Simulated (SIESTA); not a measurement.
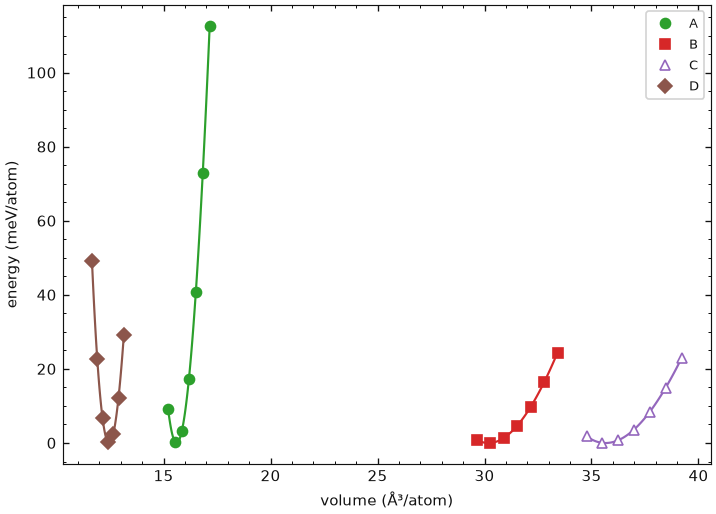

The figure shows the energy against volume, with one curve for each compound, for SiRu, TaRu, TlBr and TlI (all in space group Pm-3m (No. 221)). The labels are replaced by letters.

Computed with SIESTA 5.4.2: DFT in numerical atomic orbitals with pseudopotentials, no spin polarisation; energies at scaled volumes of the given cell, shape and fractions fixed, counted from the fit's minimum, third-order Birch-Murnaghan fit. Level: PBEsol.

- occupations: Fermi–Dirac
- smearing width: 0.05 eV
- potentials: PseudoDojo 0.4 standard, converted to PSML, two zetas on semicore shells

Q: Which letter stands for which compound?

A: A: TaRu; B: TlBr; C: TlI; D: SiRu.

Limits of the calculation: mulliken charges of long orbitals; short basis over semicore shells (TaRu); spin-orbit coupling left out, heavy elements (TlBr, TlI).

Cost: 4 timed runs behind this (PBEsol equation of state; inputs of 2 atoms) took 2.9 to 8.8 min of wall time each, on one thread of various AMD EPYC and Arm Neoverse processors. The hosts were shared with other jobs, which can slow a run.
